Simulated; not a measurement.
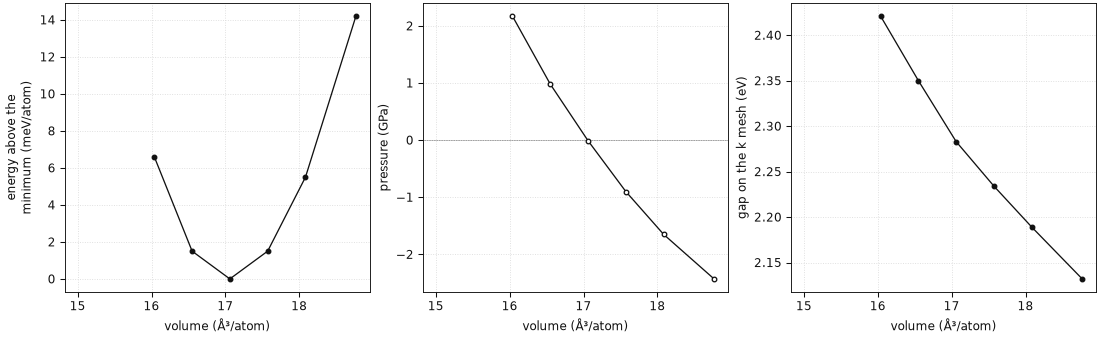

The figure shows the energy above the minimum, pressure and gap on the k mesh against volume for BaH₂, space group P6_3/mmc (No. 194).

Cell as given: a = 4.438 Å, b = 4.438 Å, c = 6.000 Å, α = 90.00°, β = 90.00°, γ = 120.00°; 6 atoms.

Method: third-order Birch-Murnaghan fit to density functional energies at scaled volumes of the given relaxed cell, shape and atoms relaxed at each volume (as far as symmetry leaves them free); energies count from the fitted minimum; plane waves with PAW datasets, Γ-centred k mesh. Level: r2SCAN, no spin polarisation.

wave cutoff 500 eV; k mesh 6×6×6; occupations Gaussian; smearing width 0.02 eV.

The points at volume 15.014 Å³/atom and 15.526 Å³/atom are left out of the plot. What values does the calculation give there?

| volume (Å³/atom) | energy above the minimum (meV/atom) | pressure (GPa) | gap on the k mesh (eV) |
| --- | --- | --- | --- |
| 15.014 | 29.7 | 5.21 | 2.484 |
| 15.526 | 15.7 | 3.58 | 2.480 |

Wall time of the runs with 6 atoms in the input, where recorded: r2SCAN fixed-volume relaxation (7 runs), 25 to 39 s each; r2SCAN cell relaxation, 45 s. They ran on 2 threads of AMD EPYC (Zen 3). Each time covers all that its run computed. The hosts were shared, and the program was a development build.
